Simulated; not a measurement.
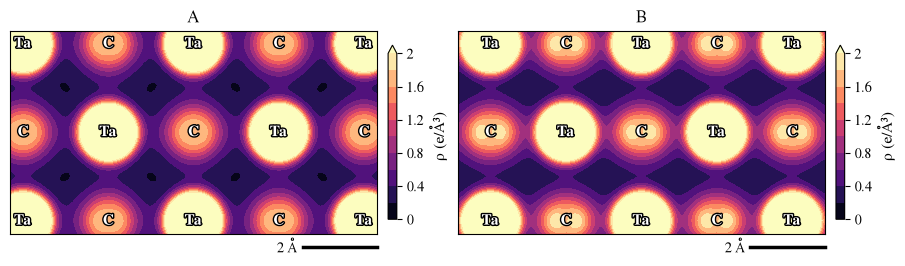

Ta4C3. The valence charge density (pseudo) of two cells that differ in size and shape, on the (100) plane of each (indices in the axes of the calculation cell), at one length scale and on one colour scale; one has 11.1 and the other 14.2 Å³ an atom.

Space group P4/mmm; a cell that goes back to a database of computed crystals (as listed there, or changed since), not necessarily the ambient phase.

The calculation used an electronic-structure code, DFT PBEsol, scalar-relativistic, plane waves, PAW.

In a PAW calculation such maps are meaningful between the atoms, not at the nuclei.

The larger cell:

```
Ta C
1.0
     4.57871    0.00000    0.00000
     0.00000    4.57871    0.00000
     0.00000    0.00000    4.75481
Ta C
4 3
Direct
  0.00000 0.50000 0.50000
  0.50000 0.00000 0.50000
  0.50000 0.50000 0.00000
  0.00000 0.00000 0.00000
  0.50000 0.00000 0.00000
  0.00000 0.50000 0.00000
  0.00000 0.00000 0.50000
```

The smaller cell: a = 4.050 Å, b = 4.050 Å, c = 4.755 Å, α = 90.00°, β = 90.00°, γ = 90.00°.

### Which panel shows the smaller cell, and what does the compression change?

Panel B is the smaller cell, by 22 % in volume. From the larger cell to the smaller, the shortest Ta–C contact goes from 2.29 to 2.03 Å, and the density at its midpoint from 0.51 to 0.89 e/Å³; the pressure goes from −34 to 51 GPa.

Timing: of two timed runs behind this (PBEsol single point; inputs of 7 atoms), the shorter took 8.8 s of wall time and the longer 9.3 s, on 2 threads of virtual AMD Turin (Zen 5). Launch command: `dft run input.yaml --threads 2 --pin off --max-ram 5120MiB --backend cpu --events-out ev --progress --plain --runs-dir out`. The hosts were shared, so the times are rough. The program was a development build.
